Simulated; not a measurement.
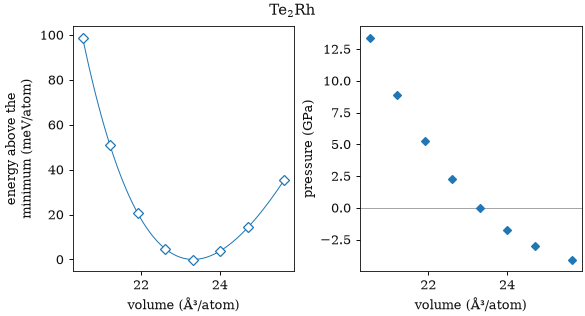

The figure shows the energy above the minimum and pressure against volume for Te₂Rh, space group P-3m1 (No. 164).

Cell as given: a = 3.916 Å, b = 3.916 Å, c = 5.266 Å, α = 90.00°, β = 90.00°, γ = 120.00°; 3 atoms.

Method: third-order Birch-Murnaghan fit to density functional energies at scaled volumes of the given relaxed cell, shape and atoms relaxed at each volume (as far as symmetry leaves them free); energies count from the fitted minimum; plane waves with PAW datasets, Γ-centred k mesh. Level: PBE with D3(BJ), no spin polarisation.

- wave cutoff: 420 eV
- k mesh: 12×12×8
- occupations: Gaussian
- smearing width: 0.1 eV

**What equilibrium volume and bulk modulus follow from the curve?**

A third-order Birch–Murnaghan fit gives V0 = 23.32 Å³/atom, B0 = 65.1 GPa.

**How does the pressure vary with volume?**

It falls from 13.40 GPa at volume 20.514 Å³/atom to −4.10 GPa at 25.642 Å³/atom, and changes sign near 23.31 Å³/atom.

The computed values:

```json
{"volume (Å³/atom)": "20.514", "energy above the minimum (meV/atom)": "98.8", "pressure (GPa)": "13.40"}
{"volume (Å³/atom)": "21.213", "energy above the minimum (meV/atom)": "50.9", "pressure (GPa)": "8.88"}
{"volume (Å³/atom)": "21.912", "energy above the minimum (meV/atom)": "20.7", "pressure (GPa)": "5.23"}
{"volume (Å³/atom)": "22.612", "energy above the minimum (meV/atom)": "4.7", "pressure (GPa)": "2.28"}
{"volume (Å³/atom)": "23.311", "energy above the minimum (meV/atom)": "-0.2", "pressure (GPa)": "0.00"}
{"volume (Å³/atom)": "24.010", "energy above the minimum (meV/atom)": "3.8", "pressure (GPa)": "-1.75"}
{"volume (Å³/atom)": "24.710", "energy above the minimum (meV/atom)": "14.4", "pressure (GPa)": "-3.02"}
{"volume (Å³/atom)": "25.642", "energy above the minimum (meV/atom)": "35.4", "pressure (GPa)": "-4.10"}
```

Wall-clock times with 3 atoms in the input, where recorded: PBE+D3(BJ) fixed-volume relaxation (7 runs), 49 to 71 s each; PBE+D3(BJ) cell relaxation, 1.8 min. They ran on one thread of Arm Neoverse V2. Launch command: `dft run input.yaml --threads 1 --pin off --max-ram 2560MiB --backend cpu --events-out ev --progress --plain --runs-dir out`. This isn't a like-for-like benchmark. The hosts were shared with other jobs. The program was a development build.
